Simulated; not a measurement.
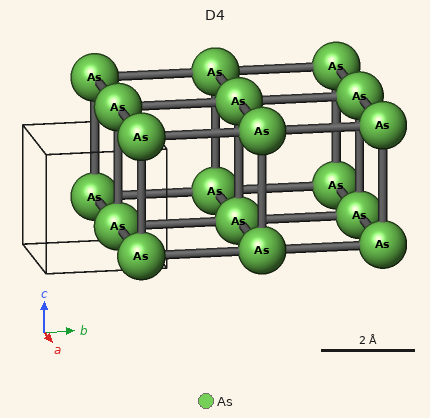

Solid As (set up in Pm-3m), relaxed (cell and atoms) with several dispersion corrections. The picture shows the result with D4. Style: ball-and-stick. Shown: the cell of the calculation, repeated 3 × 3 × 2 with one cell outlined, slightly off an axis.

Computed with an electronic-structure code: PBEsol, built-in PAW. Set-up: plane-wave cutoff 420 eV; k-point mesh 10 × 10 × 10; occupations fermi-dirac; smearing width 0.05 eV; no spin polarisation; cell and atoms relaxed; force threshold 0.01 eV/Å.

```
dispersion correction  volume (Å³/atom)  a (Å)
                   D4            18.952  2.666
               D3(BJ)            18.700  2.654
                 none            19.418  2.688
           D3(BJ)-ATM                 ?      ?
```

**One row is withheld. What does the calculation give there?**

With D3(BJ)-ATM the volume falls between D3(BJ) (18.700) and D4 (18.952). The calculation gives 18.796 Å³/atom (a = 2.659 Å). In order of volume: D3(BJ) < D3(BJ)-ATM < D4 < none; the spread is 3.8 %.

Time and hardware: 4 timed runs behind this took 2.4 to 3.1 s of wall time each, on 2 threads of Arm Neoverse V1. For example: PBEsol cell relaxation, 2.4 s; PBEsol+D3(BJ) cell relaxation, 2.7 s; PBEsol+D4 cell relaxation, 3 s. Each time covers all that its run computed. The hosts were shared with other jobs. The program was a development build.
